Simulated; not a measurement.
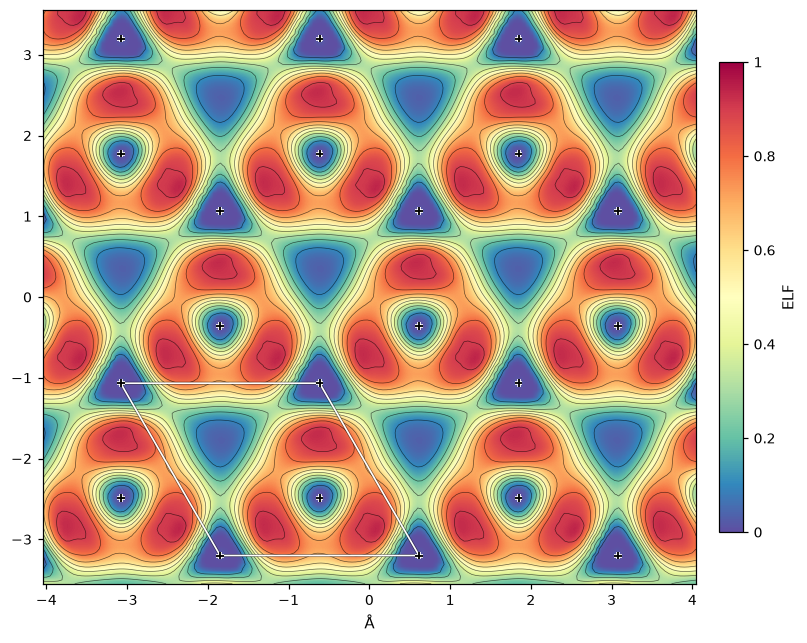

The ELF on a plane through atoms (crosses mark nuclei in the plane).

The calculation used an electronic-structure code, DFT PBE, scalar-relativistic, plane waves, PAW.

Candidates:
A. BP, a = 4.55 Å, b = 4.55 Å, c = 4.55 Å, α = 90.00°, β = 90.00°, γ = 90.00°. Space group F-43m; a structure from a database of computed crystals, not necessarily the ambient phase.
B. ZnCdS₂, a = 13.88 Å, b = 8.07 Å, c = 6.55 Å, α = 90.01°, β = 90.01°, γ = 90.01°. Space group Cm; a generated structure, not necessarily the stable one.
C. BN, a = 2.46 Å, b = 2.46 Å, c = 6.88 Å, α = 90.00°, β = 90.00°, γ = 120.00°. Space group P6₃/mmc; computed pressure about 15 GPa in this cell.

**Which candidate gave the map?**

Candidate C: BN on the (001) plane of the conventional cell, which holds B and N. B–N (1.42 Å): the ELF peaks at about 0.95 between the atoms (a short, strongly polar bond).

Cost: 3 timed runs behind this (inputs of 2 to 16 atoms) took 1.7 to 38 s of wall time each, on 1 to 4 threads of various Arm Neoverse and Intel Xeon processors. The hosts were shared, so the times are rough. The program was a development build.
